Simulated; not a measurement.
## Two runs on Ge

System: Ge (Cmcm, 2 atoms in the cell).
Method of run A: DFT LDA, scalar-relativistic, plane waves, PAW, no spin polarisation.

The structure derives from a Materials Project entry. Text and figures count atoms from 1; the logs count them from 0 in places.

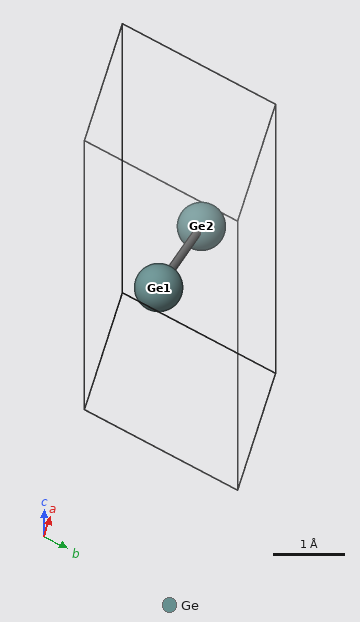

**Figure 1.** The input geometry (ball-and-stick view of the cell of the calculation, seen at an oblique angle; atoms are numbered from 1 in the order of the input). Near neighbours in the crystal (not all of them lie inside the picture): Ge has 12 Ge at 2.81 to 3.02 Å.

Input file, run A:
```yaml
crystal:
  lattice:
    - [1.431566436, -2.5928992742, 0.0]
    - [1.431566436, 2.5928992742, 0.0]
    - [0.0, 0.0, 4.6555945061]
  atoms:
    - { symbol: Ge, position: [0.6858234977, 0.3141765023, 0.25] }
    - { symbol: Ge, position: [0.3141765023, 0.6858234977, 0.75] }
basis:
  ecutwfc: 420
kpoints:
  mp_grid: { grid: [16, 16, 10] }
hamiltonian:
  xc: lda
scf:
  occupations: { method: gaussian, width: 0.1 }
output:
  forces: true
  stress: true
  eigenvalues: true
```

Command:
```bash
dft run input.yaml --threads 1 --pin off --max-ram 1331MiB --backend cpu --events-out ev --progress --plain --runs-dir out
```

Hardware: 1 thread of an x86-64 CPU, shared host.

Output, shortened to warnings, some set-up lines, iterations and results (run A):
```
Basis set: ecut = 420 eV, 671 PW (Γ)
Symmetry: 8 space group operations
k-points: 438 of 2560
Initial density: superposition of atomic densities (neutral atoms: chi_scale 0, normalization atom), corrected by the library's trained network
[...]
SCF iter   1: F=—  HF=-8430.799561 eV  |F-HF|=—  |Δ(HF+E_count)|=         —  Δρ=5.31e-3  dr2=5.18e-3  ethr=1.77e-3  ⟨swp⟩=4.9  Hψ=31979  notcnv=0
SCF iter   2: F=—  HF=-8430.797448 eV  |F-HF|=—  |Δ(HF+E_count)|=   2.11e-3  Δρ=3.19e-3  dr2=2.39e-3  ethr=1.85e-5  ⟨swp⟩=1.9  Hψ=12761  notcnv=0
SCF iter   3: F=—  HF=-8430.796582 eV  |F-HF|=—  |Δ(HF+E_count)|=   8.66e-4  Δρ=3.46e-4  dr2=2.16e-5  ethr=8.55e-6  ⟨swp⟩=2.0  Hψ=9494  notcnv=0
SCF iter   4: F=—  HF=-8430.796560 eV  |F-HF|=—  |Δ(HF+E_count)|=   2.27e-5  Δρ=1.63e-4  dr2=3.22e-6  ethr=7.70e-8  ⟨swp⟩=2.0  Hψ=13882  notcnv=0
SCF iter   5: F=—  HF=-8430.796555 eV  |F-HF|=—  |Δ(HF+E_count)|=   4.37e-6  Δρ=2.85e-5  dr2=1.41e-7  ethr=1.15e-8  ⟨swp⟩=2.0  Hψ=13878  notcnv=0
SCF iter   6: F=-8430.796555 eV  HF=-8430.796555 eV  |F-HF|=1.34e-7  |Δ(HF+E_count)|=   2.31e-8  Δρ=1.99e-5  dr2=5.69e-8  ethr=3.57e-10  ⟨swp⟩=3.9  Hψ=24149  notcnv=0
SCF 1 converged in 6 iterations: F = -8430.796555 eV  dr2 = 5.69e-8
SCF converged after 6 iterations
Free energy (F): -8430.796555 eV
Harris-Foulkes:  -8430.796555 eV  (|F-HF|=1.34e-7)
Internal energy: -8430.792257 eV  (E = F + TS)
E sigma→0 (E₀):  -8430.794406 eV
Entropy (-TS):   -0.004298 eV (-2.149 meV/atom)
Fermi energy:    12.172800 eV
--- Per-component energies (eV) ---
  E_band       = -200.945988
  E_kinetic    = 224.353659
  E_local      = -4127.063432  (includes V_loc(G=0)·N_el)
  E_nonlocal   = 836.638040
  E_hartree    = 1808.877910
  E_xc         = -152.221757
  E_vxc        = -132.361843  (∫ρ·V_xc dr)
  E_paw        = -3875.220889  (= ΣΔE_a)
  E_vpaw       = -620.285427  (= ΣTr[D̂ρ^β])
  E_aug_tail   = 0.000511  (compensation charges beyond the density's cutoff)
  E_ewald      = -3149.972951
  E_core_change = 3.816652  (= ΣΔE_core)
  E_smearing   = -0.004298  (= −TS)
  E_closure    = -0.000000  (closes the sum)
  Σ components = -8430.796555   (vs F -8430.796555, Δ=0.00e0)
--- Forces (eV/Å), atoms counted from 1 ---
  atom   1  Ge     0.00000000     0.04269935     0.00000000
  atom   2  Ge     0.00000000    -0.04269935     0.00000000
  max |Σ_I F_I| component: 0.00e0 eV/Å
--- Stress (GPa, compression-positive) ---
        4.518905       0.000000       0.000000
        0.000000       0.961250       0.000000
        0.000000       0.000000       5.061525
  P = ⅓ Tr σ = 3.5139 GPa (35.139 kbar)
```

For run B the input was changed thus:
```diff
-    - [1.431566436, -2.5928992742, 0.0]
-    - [1.431566436, 2.5928992742, 0.0]
-    - [0.0, 0.0, 4.6555945061]
+    - [1.4878743586, -2.5943782472, 0.0]
+    - [1.4878743586, 2.5943782472, 0.0]
+    - [0.0, 0.0, 4.7270284785]
-    - { symbol: Ge, position: [0.6858234977, 0.3141765023, 0.25] }
-    - { symbol: Ge, position: [0.3141765023, 0.6858234977, 0.75] }
+    - { symbol: Ge, position: [0.66655337, 0.33344663, 0.25] }
+    - { symbol: Ge, position: [0.33344663, 0.66655337, 0.75] }
-  xc: lda
+  xc: pbe
```

How does run B compare with run A?

The total energies belong to different methods, so their difference says nothing on which is more stable or more accurate. The pressure goes from 3.51 to 4.29 GPa. The largest force goes from 0.043 to 0.008 eV/Å. The volume per atom goes from 17.28 to 18.25 Å³. The functional changes from LDA to PBE. The number of SCF iterations is the same. The plane waves at Γ go from 671 to 695.

Output, shortened to warnings, some set-up lines, iterations and results (run B):
```
Basis set: ecut = 420 eV, 695 PW (Γ), exchange–correlation on 40×40×64 points (8 copies of the dense FFT grid, shifted against one another)
Symmetry: 8 space group operations
k-points: 438 of 2560
Initial density: superposition of atomic densities (neutral atoms: chi_scale 0, normalization atom), corrected by the library's trained network
[...]
SCF iter   1: F=—  HF=-8589.273639 eV  |F-HF|=—  |Δ(HF+E_count)|=         —  Δρ=1.54e-3  dr2=5.12e-4  ethr=1.77e-3  ⟨swp⟩=4.9  Hψ=31921  notcnv=0
SCF iter   2: F=—  HF=-8589.273371 eV  |F-HF|=—  |Δ(HF+E_count)|=   2.68e-4  Δρ=9.95e-4  dr2=2.42e-4  ethr=1.83e-6  ⟨swp⟩=2.0  Hψ=12979  notcnv=0
SCF iter   3: F=—  HF=-8589.273491 eV  |F-HF|=—  |Δ(HF+E_count)|=   1.20e-4  Δρ=1.12e-4  dr2=1.55e-6  ethr=8.63e-7  ⟨swp⟩=2.0  Hψ=9497  notcnv=0
SCF iter   4: F=—  HF=-8589.273546 eV  |F-HF|=—  |Δ(HF+E_count)|=   5.54e-5  Δρ=4.33e-5  dr2=3.46e-7  ethr=5.53e-9  ⟨swp⟩=2.0  Hψ=13887  notcnv=0
SCF iter   5: F=-8589.273547 eV  HF=-8589.273547 eV  |F-HF|=5.80e-9  |Δ(HF+E_count)|=   4.25e-7  Δρ=1.54e-5  dr2=2.68e-8  ethr=1.24e-9  ⟨swp⟩=2.0  Hψ=13882  notcnv=0
SCF iter   6: F=-8589.273547 eV  HF=-8589.273547 eV  |F-HF|=4.55e-11  |Δ(HF+E_count)|=   3.06e-8  Δρ=1.15e-6  dr2=3.63e-10  ethr=9.57e-11  ⟨swp⟩=2.3  Hψ=25730  notcnv=0
SCF 1 converged in 6 iterations: F = -8589.273547 eV  dr2 = 3.63e-10
SCF converged after 6 iterations
Free energy (F): -8589.273547 eV
Harris-Foulkes:  -8589.273547 eV  (|F-HF|=4.55e-11)
Internal energy: -8589.268263 eV  (E = F + TS)
E sigma→0 (E₀):  -8589.270905 eV
Entropy (-TS):   -0.005284 eV (-2.642 meV/atom)
Fermi energy:    11.651623 eV
--- Per-component energies (eV) ---
  E_band       = -212.265154
  E_kinetic    = 221.372330
  E_local      = -4200.043106  (includes V_loc(G=0)·N_el)
  E_nonlocal   = 830.211042
  E_hartree    = 1838.980690
  E_xc         = -151.803228
  E_vxc        = -129.838105  (∫ρ·V_xc dr)
  E_paw        = -4032.202282  (= ΣΔE_a)
  E_vpaw       = -611.928804  (= ΣTr[D̂ρ^β])
  E_aug_tail   = 0.000621  (compensation charges beyond the density's cutoff)
  E_ewald      = -3095.784330
  E_smearing   = -0.005284  (= −TS)
  E_closure    = 0.000000  (closes the sum)
  Σ components = -8589.273547   (vs F -8589.273547, Δ=0.00e0)
--- Forces (eV/Å), atoms counted from 1 ---
  atom   1  Ge    -0.00000000     0.00820183    -0.00000000
  atom   2  Ge     0.00000000    -0.00820183     0.00000000
  max |Σ_I F_I| component: 1.73e-18 eV/Å
--- Stress (GPa, compression-positive) ---
        3.910344      -0.000000      -0.000000
       -0.000000       4.049197      -0.000000
       -0.000000      -0.000000       4.923820
  P = ⅓ Tr σ = 4.2945 GPa (42.945 kbar)
```

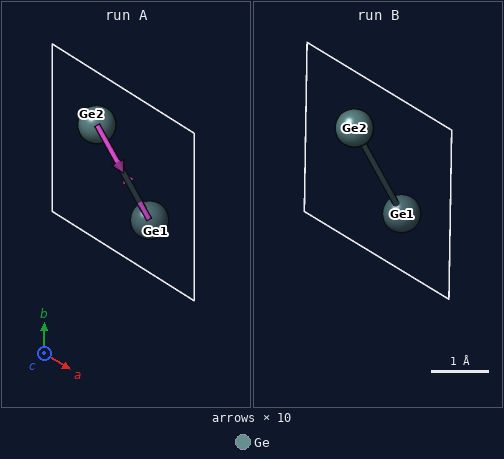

**Figure 2.** The two input geometries at one scale (ball-and-stick view of the cell of the calculation, along the c axis). The pink arrows on the first give the shifts of the atoms relative to the cell, with their mean removed, magnified 10 times. The largest moves relative to the cell, 0.100 Å, are those of Ge1 and Ge2. (The mean shift of all atoms is removed.) Cell: a = b 2.962 → 2.991 Å (+1.0 %), c 4.656 → 4.727 Å (+1.5 %), γ 122.2° → 120.3°. Volume +5.6 %. Among the contacts that change: Ge1–Ge1 2.863 → 2.976 Å, Ge1–Ge2 2.813 → 2.924 Å.

The two runs side by side:

| quantity | run A | run B |
| --- | --- | --- |
| outcome | converged | converged |
| free energy per atom (eV) | −4215.3983 | −4294.6368 |
| energy per atom, smearing taken to zero (eV) | −4215.3972 | −4294.6355 |
| gap on the mesh (eV) | 0.00 | 0.00 |
| pressure (GPa) | 3.51 | 4.29 |
| volume per atom (Å³) | 17.28 | 18.25 |
| largest force (eV/Å) | 0.043 | 0.008 |
| SCF iterations | 6 | 6 |
| irreducible k-points | 438 | 438 |
| plane waves at Γ | 671 | 695 |
| wall time (shared host) | 21 s | 22 s |
